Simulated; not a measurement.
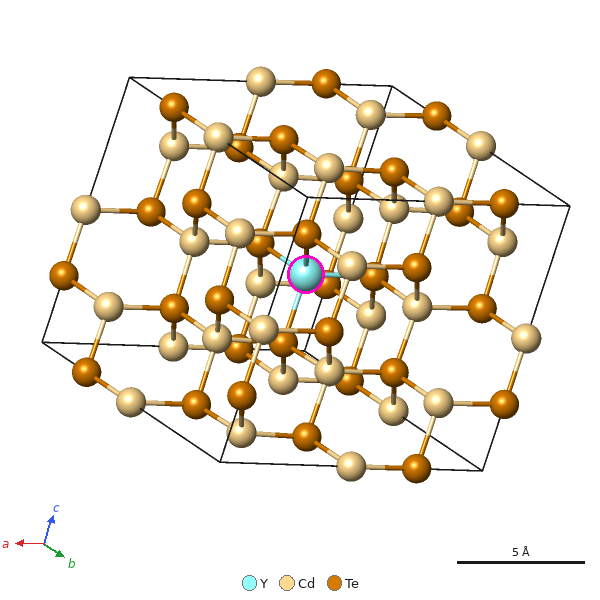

View from a general direction, drawn as a ball-and-stick model. Lines trace the edges of the supercell. The host is CdTe, in a cell of 32 sites, and the cell is neutral. A ring marks the defect's site.

**What imperfection does the supercell contain?**

Yttrium on a cadmium site (a substitutional impurity). It is bonded to four Te in a tetrahedral arrangement at about 2.9 Å.

All computed values are from DFT PBEsol, scalar-relativistic, plane waves, PAW. Settings: E_cut = 420 eV, k-point mesh 2×2×2, Gaussian smearing of 0.02 eV, collinear spins.

**Does the defective cell carry a moment?**

No net moment in this solution.

The atoms were relaxed in the host's cell with DFT PBEsol, scalar-relativistic, plane waves, PAW.

The PBEsol relaxation behind this (32 atoms in its input) took 6.7 min (wall time) on 8 threads of Arm Neoverse V2, with a peak memory of 6.5 GiB. The machine was shared with other jobs. The program was a development build.
